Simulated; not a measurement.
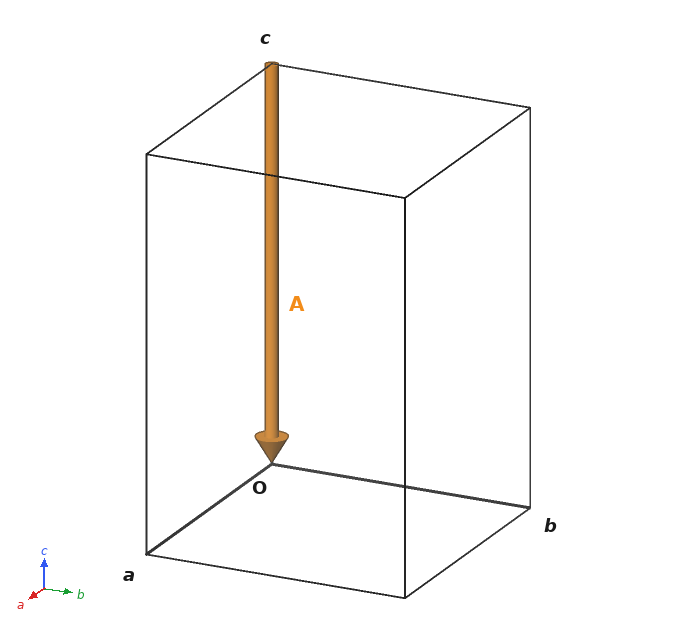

For AgI, the input geometry of an electronic-structure calculation (not necessarily at equilibrium): the arrow starts at a corner of the unit cell and ends on its surface; where a tip isn't a corner, dashed lines run from it parallel to the axes. Symmetry computed with spglib at a tolerance of 0.002 Å; standard conventional cell.

a = 4.471 Å, b = 4.471 Å, c = 6.645 Å, α = 90.00°, β = 90.00°, γ = 90.00°.

Q: Index the direction.

A: Arrow A runs from (0, 0, 1) to (0, 0, 0), so [0 0 −1].

Q: How long is the vector ua + vb + wc?

A: 6.645 Å.

Q: In P4/nmm, No. 129, origin choice 1, how many directions are equivalent to A (Laue class 4/mmm, both senses counted)?

A: 2.

Run time: the PBE+D3(BJ) single point behind this (16 atoms in its input) needed 8.3 s on 4 threads (processor not recorded). The program was a development build.
